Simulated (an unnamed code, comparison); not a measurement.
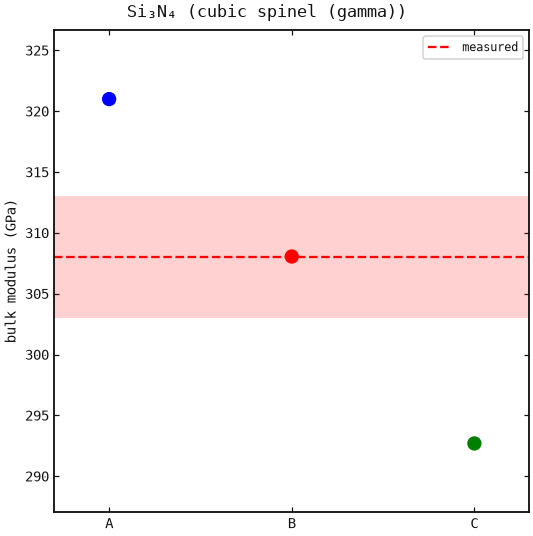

The plot gives the computed bulk modulus by several levels of theory beside the measured value for Si₃N₄ (cubic spinel (gamma)), space group Fd-3m (No. 227). The labels are replaced by letters. In alphabetical order the cases are: PBE equation of state; PBEsol elastic tensor; r2SCAN equation of state. The band shows the stated uncertainty of the measurement.

Cell as given: a = 5.507 Å, b = 5.507 Å, c = 5.507 Å, α = 60.00°, β = 60.00°, γ = 60.00°; 14 atoms.

Method: density functional and related methods for the ideal system with static nuclei, beside a published experiment (unnamed code).

The measurement: quoted from earlier experiment.

Which letter stands for which level of theory?

A: r2SCAN equation of state (321.0 GPa); B: PBEsol elastic tensor (308.1 GPa); C: PBE equation of state (292.7 GPa).

Keep in mind: measured value quoted from an earlier experiment; about the measurement: Experimental value from earlier work, listed for comparison; about the measurement and the calculation: same zero-pressure bulk modulus, measured value against the static computed one; runs made as convergence tests (coarser mesh, lower cutoff, thinner slab) are left out here.

Notes kept with the whole set of runs made for this paper; some concern runs or levels that aren't shown here:
- The levels marked 'coarse k mesh' or 'cutoff lowered' are unconverged on purpose, to show what the saving costs.
- The runs used are flagged as follows: the SCF threshold is loose for the stress (PBE eos on 6×6×6, r2SCAN eos on 6×6×6, PBE, coarse k mesh eos on 2×2×2).

Cost: 14 of the runs behind this (unnamed code; inputs of 14 atoms) took 0.53 s to 1.8 min of wall time each (median 9.5 s), on 1 to 4 threads of various AMD EPYC, Arm Neoverse and Intel Xeon processors. Of these: PBEsol single point, 2.1 s on 4 threads; PBE cell relaxation (3 runs), 3.7 to 9 s each on 1 to 4 threads; PBE+D3(BJ) cell relaxation, 17 s on 4 threads; PBEsol elastic-constant run, 1.8 min on 4 threads. Each time covers all that its run computed. The hosts were shared, and the unnamed code was a development build.
